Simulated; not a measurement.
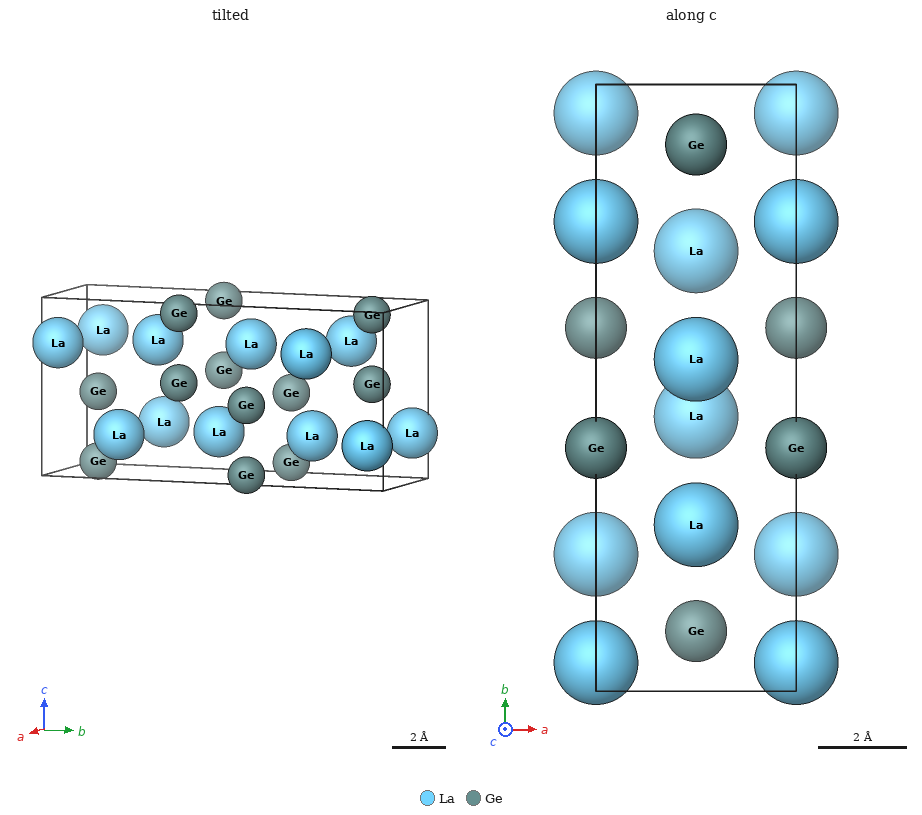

Spheres-only representation of a periodic structure, projected slightly off an axis and along the c axis. The conventional unit cell is outlined; an atom on or near a face, edge or corner is repeated at each equivalent position. Cell: a = 4.59 Å, b = 13.90 Å, c = 6.78 Å, α = 90.00°, β = 90.00°, γ = 90.00°.

The structure comes from a structure as deposited in the Crystallography Open Database. Earlier steps of the study may have refined or changed the cell and positions. It was the input of a calculation with the program.

Question: What structure is drawn here?

Answer: The material is LaGe. The lattice is base-centred orthorhombic and the space group Cmcm (No. 63). One cell contains 8 La, 8 Ge, 16 atoms in all. La takes two kinds of site: 4c with eight Ge at about 3.2 to 3.3 Å; 4c with six Ge at about 3.2 Å.

Electronic-structure method: unnamed code, DFT PBE, scalar-relativistic, plane waves, PAW. Parameters: plane-wave cutoff 420 eV, k-points about 0.23 Å⁻¹ apart, Gaussian smearing of 0.05 eV, no spin polarisation.

Question: Metal or not?

Answer: No gap: in this calculation bands cross the Fermi level.

Question: What net charge does each kind of atom have (Bader)?

Answer: La +1.15 e; Ge -1.15 e.

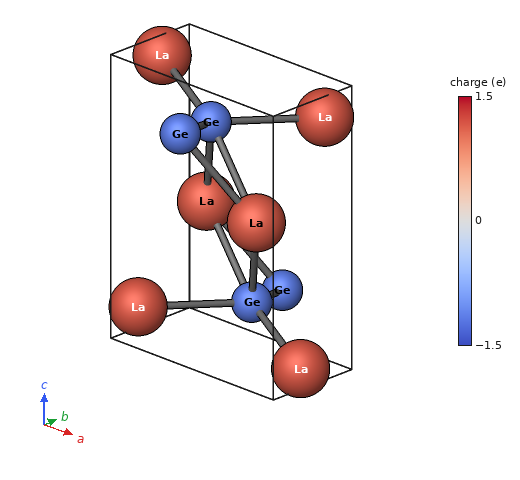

The atoms coloured by those charges. The run's cell of 8 atoms is drawn in a reduced setting, so axes and origin can differ from the first picture.

Question: Are forces and stress small enough to call this relaxed?

Answer: Yes. All forces vanish to within 0.01 eV/Å. The pressure is 0.0 GPa, close to zero.

Cost: the PBE single point behind this (8 atoms in its input) took 62 s on 4 threads of Intel Xeon Platinum 8488C (Sapphire Rapids), with a peak memory of 2.1 GiB. The command was `dft run input.yaml --threads 4 --pin off --max-ram 8192MiB --backend cpu --events-out ev --progress --plain --runs-dir out`. The host was shared with other jobs. The program was a development build.
